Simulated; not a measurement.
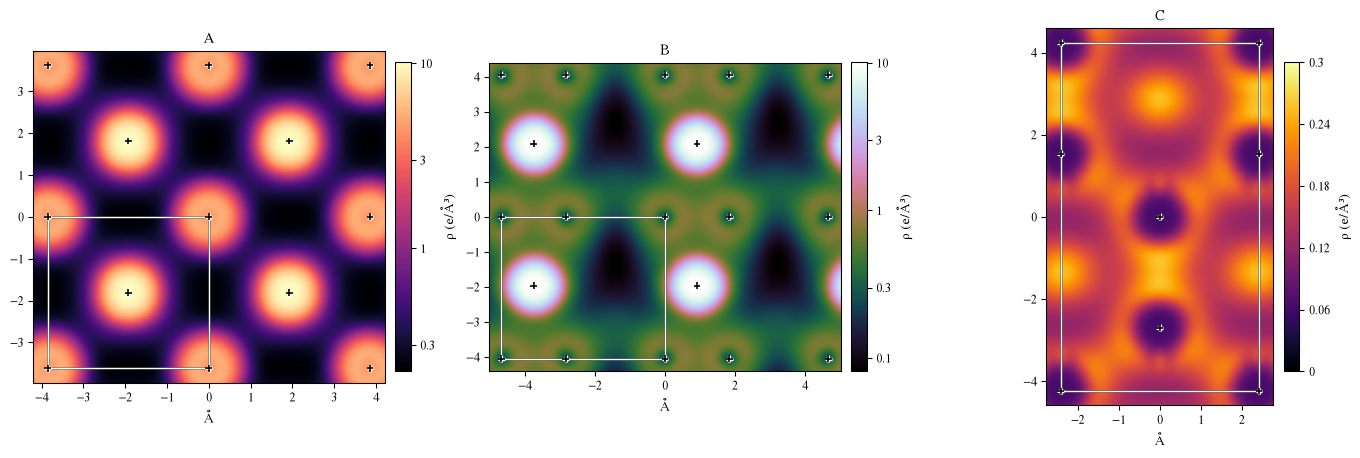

The valence electron density of 3 systems, each on a plane through atoms (crosses mark nuclei in the plane).

All numbers below come from an electronic-structure code, DFT PBEsol, scalar-relativistic, plane waves, PAW.

System 1: B2Ru, the (100) plane of the conventional cell. Space group Pmmn; changed on purpose from its base cell (volume × 1.03, shape and atoms relaxed); computed pressure about −8 GPa in this cell; computed without spin polarisation.

```
B Ru
1.0
     2.88826    0.00000    0.00000
     0.00000    4.66685    0.00000
     0.00000    0.00000    4.05367
B Ru
4 2
Cartesian
  0.0000 3.7493 1.4684
  0.0000 0.9175 1.4684
  1.4441 1.4159 2.5852
  1.4441 3.2510 2.5852
  0.0000 0.0000 3.4332
  1.4441 2.3334 0.6205
```

System 2: NbRu3, the (010) plane of the conventional cell. Space group P4/mmm; changed on purpose from its base cell (strain along c alone, the other axes held, atoms relaxed: -6.0 %); computed pressure about 21 GPa in this cell; computed without spin polarisation.

```
Nb Ru
1.0
     3.85113    0.00000    0.00000
     0.00000    3.85113    0.00000
     0.00000    0.00000    3.62006
Nb Ru
1 3
Cartesian
  0.0000 0.0000 0.0000
  0.0000 1.9256 1.8100
  1.9256 0.0000 1.8100
  1.9256 1.9256 0.0000
```

System 3: Al2Cu, the (11̄0) plane of the conventional cell. Space group I4/mcm; computed without spin polarisation.

```
Al Cu
1.0
     5.99310    0.00000    0.00000
     0.00000    5.99310    0.00000
     0.00000    0.00000    4.82785
Al Cu
8 4
Direct
  0.15932 0.65932 0.00000
  0.65932 0.15932 0.50000
  0.34068 0.15932 0.00000
  0.84068 0.65932 0.50000
  0.84068 0.34068 0.00000
  0.34068 0.84068 0.50000
  0.15932 0.34068 0.50000
  0.65932 0.84068 0.00000
  0.00000 0.00000 0.25000
  0.50000 0.50000 0.75000
  0.00000 0.00000 0.75000
  0.50000 0.50000 0.25000
```

Which map belongs to which system?

Panel A is system 2, NbRu3: the plane holds Nb and Ru. Nb–Ru (2.64 Å): the density is about 0.42 e/Å³ at the midpoint. Panel B is system 1, B2Ru: the plane holds B and Ru. B–B (1.84 Å): ρ at the midpoint is about 0.7 e/Å³. Panel C is system 3, Al2Cu: the plane holds Al. Al–Al (2.70 Å): ρ at the midpoint is about 0.26 e/Å³.

Wall-clock times: PBEsol fixed-volume relaxation (6 atoms), 34 s on 2 threads of Intel Xeon Platinum 8375C (Ice Lake); PBEsol single point (4 atoms), 38 s on one thread of Arm Neoverse V1; PBEsol cell relaxation (6 atoms), 95 s on one thread of AMD EPYC 7R43 (Zen 3). Launch command of the longest: `dft run input.yaml --threads 1 --pin off --max-ram 2560MiB --backend cpu --events-out ev --progress --plain --runs-dir out`. This isn't a like-for-like benchmark. The hosts were shared, so the times are rough. The program was a development build.
